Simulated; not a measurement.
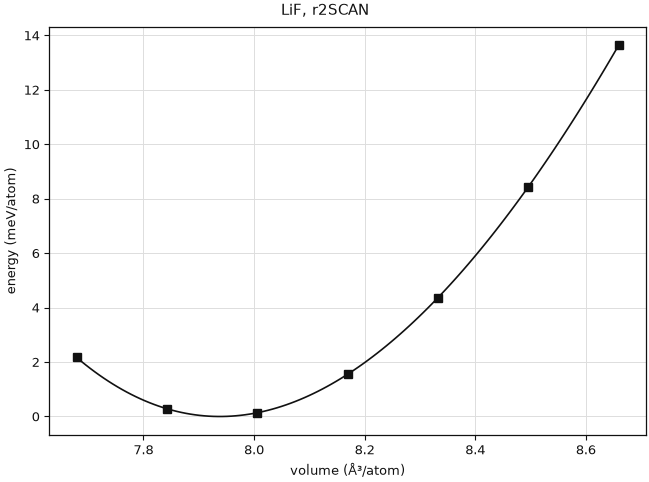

The figure shows the energy against volume for LiF, space group Fm-3m (No. 225).

Starting cell:
```
CELL_PARAMETERS angstrom
0.00000 2.01400 2.01400
2.01400 0.00000 2.01400
2.01400 2.01400 0.00000
ATOMIC_POSITIONS crystal
F 0.50000 0.50000 0.50000
Li 0.00000 0.00000 0.00000
```

Method: all-electron LAPW DFT, no spin polarisation; energies at scaled volumes of the given cell, shape and fractions fixed, counted from the fit's minimum, third-order Birch-Murnaghan fit. Level: r2SCAN.

```json
{"setting": "k mesh", "value": "11×11×11"}
{"setting": "occupations", "value": "Fermi–Dirac"}
{"setting": "smearing width", "value": "0.05 eV"}
{"setting": "potentials", "value": "all electron LAPW, scalar relativistic"}
{"setting": "program settings", "value": "basis error eV/atom 0.001"}
```

This calculation gives: equilibrium volume 7.94 Å³/atom and bulk modulus 77.7 GPa.

Now F is replaced by Br on all its sites, which gives LiBr in the same structure. The second calculation uses k mesh 8×8×8. What happens?

The equilibrium volume rises from 7.94 to 20.56 Å³/atom (+159 %) and the bulk modulus falls from 77.7 to 27.9 GPa (−64 %).

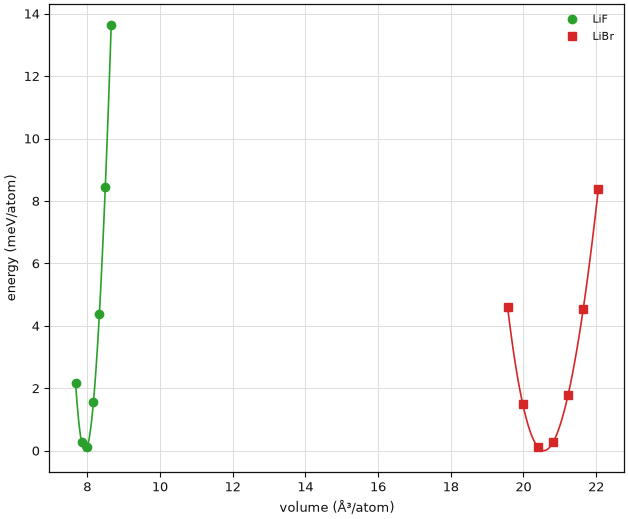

The two results together.

V0 and the bulk modulus come from third-order Birch–Murnaghan fits.

Time and hardware: of two timed runs behind this (r2SCAN equation of state; inputs of 2 atoms), the shorter took 21 s of wall time and the longer 41 s, on one thread of AMD EPYC 7R43 (Zen 3) or Intel Xeon Platinum 8488C (Sapphire Rapids). The hosts were shared, and the program was a development build.
